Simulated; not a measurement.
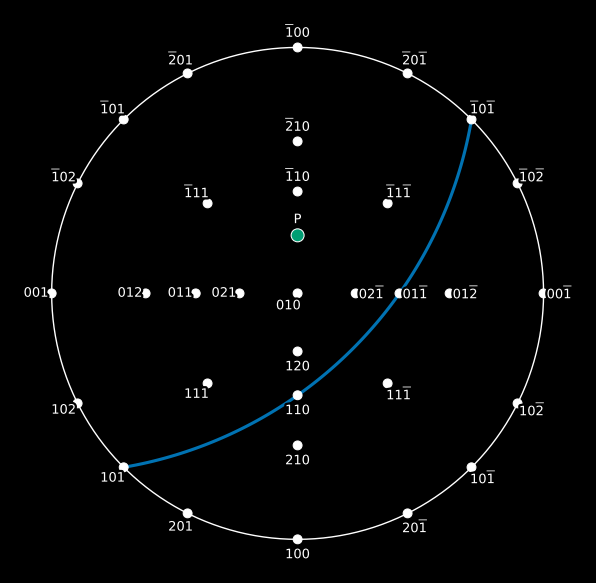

Crystal: CuI, a calculation's input that goes back to an entry of the Crystallography Open Database (an earlier step may have relaxed or displaced it). Stereographic projection of plane normals (upper hemisphere) centred on (0 1 0). Symmetry computed with spglib at a tolerance of 0.002 Å; standard conventional cell.

a = 6.063 Å, b = 6.063 Å, c = 6.063 Å, α = 90.00°, β = 90.00°, γ = 90.00°.

Index the pole marked P.

P is (−1 2 0), 26.6° from the centre.

Which zone does the coloured great circle trace?

The zone [1 −1 −1]: its poles satisfy h − k − l = 0.

What is the angle between the normals of (1 2 0) and (1 1 −1), and what are their d_hkl = 1/|g|?

39.2°; d = 2.711 Å and 3.500 Å.

Timing: the PBEsol single point behind this (2 atoms in its input) took 4 s of wall time on one thread (processor not recorded). The program was a development build.
